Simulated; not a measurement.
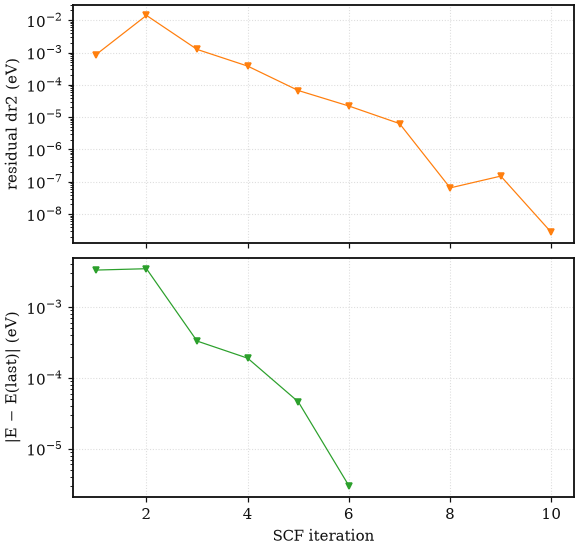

The plot shows the SCF iterations of a calculation: density residual dr2, distance of the Harris–Foulkes energy from its last value. Energy differences below 3 × 10⁻⁶ eV aren't drawn. The starting density is a sum of atomic densities corrected by a trained network, so the first residual is already small.

RbYbO2 (4 atoms in the cell), run with an electronic-structure code.

```
crystal:
  lattice:
    - [1.722324, 2.983146, 0.0]
    - [-1.722324, 2.983146, 0.0]
    - [0.0, -1.988764, 6.478494]
  atoms:
    - { symbol: Rb, position: [0.0, 0.0, 0.0] }
    - { symbol: O, position: [0.223, 0.223, 0.669] }
    - { symbol: O, position: [0.777, 0.777, 0.331] }
    - { symbol: Yb, position: [0.5, 0.5, 0.5] }
  symmetry: { tolerance: 0.0003 }
kpoints:
  mp_grid: { grid: [6, 6, 6], shift: [0, 0, 0] }
magnetization:
  spin_polarized: false
scf:
  occupations: { method: fermi_dirac }
  n_extra_bands: 8
hamiltonian:
  pseudopotentials: { kind: paw }
  xc: pbe
basis:
  ecutwfc: "450 eV"
output:
  forces: true
  stress: true
  eigenvalues: true
```

Launched with:
```bash
dft run input.yaml --threads 1 --pin off --max-ram 2560MiB --backend cpu --events-out ev --progress --plain --runs-dir out
```

Did the calculation converge?

The run converged; it took 10 iterations. The residual falls unevenly and jumps up by a factor of two or more twice on the way down, most sharply at step 2 (by a factor of about 15).

The run behind this (4 atoms in its input) took 5.4 s of wall time on one thread of Arm Neoverse V2, with a peak memory of 0.37 GiB. The host was shared, so the time is rough. The program was a development build.
